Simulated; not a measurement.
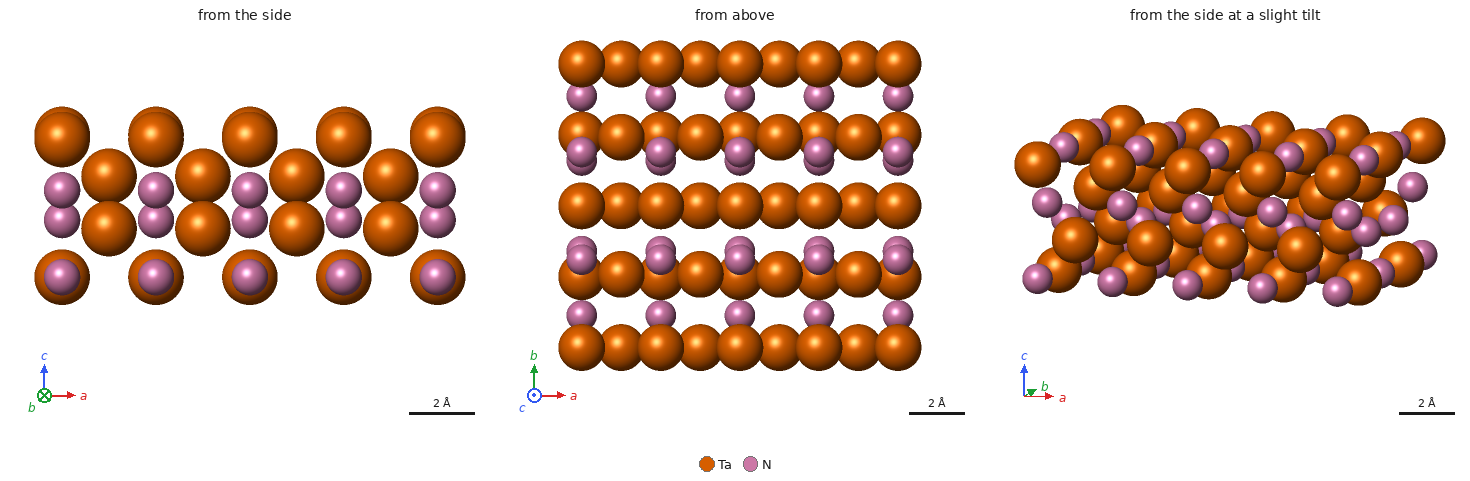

A spheres-only picture of a periodic slab, seen from the side, from above and from the side at a slight tilt. The surface normal points up in side views; the vacuum is left out. 4×1 cells are drawn in the plane, with atoms at the edges repeated.

The cell holds 8 Ta, 8 N. The slab was cut from bulk TaN (P6/mmm).

**Which atoms form the outer planes?**

The top face ends in N and Ta, the bottom face in N and Ta.

**Give the thickness from the bottom atom to the top atom.**

About 4.5 Å from the lowest to the highest atom.

**What facet is shown?**

(1 0 0).

Setup: DFT PBEsol, scalar-relativistic, plane waves, PAW; an energy cutoff of 420 eV, k-points on a 12×4×1 grid, Gaussian smearing of 0.1 eV, no spin polarisation.

**Give the work function of each face.**

4.24 eV at the top and 4.49 eV at the bottom.

Its origin is a structure based on an entry of the Crystallography Open Database, from which, or from its relaxed cell, a slab was cut. The cell was then strained or its atoms displaced on purpose. The atoms were relaxed in a fixed cell with the program, DFT PBEsol, scalar-relativistic, plane waves, PAW, but for six held in place.

Some atoms or directions were held in place while the rest relaxed, and force components of up to 2.4 eV/Å remain.

The PBEsol relaxation behind this (16 atoms in its input) needed 5.3 min of wall time on 4 threads of Intel Xeon 6975P-C (Granite Rapids), with a peak memory of 2 GiB. Launch command: `dft run input.yaml --threads 4 --pin off --max-ram 10240MiB --backend cpu --events-out ev --progress --plain --runs-dir out`. The host was shared, and the program was a development build.
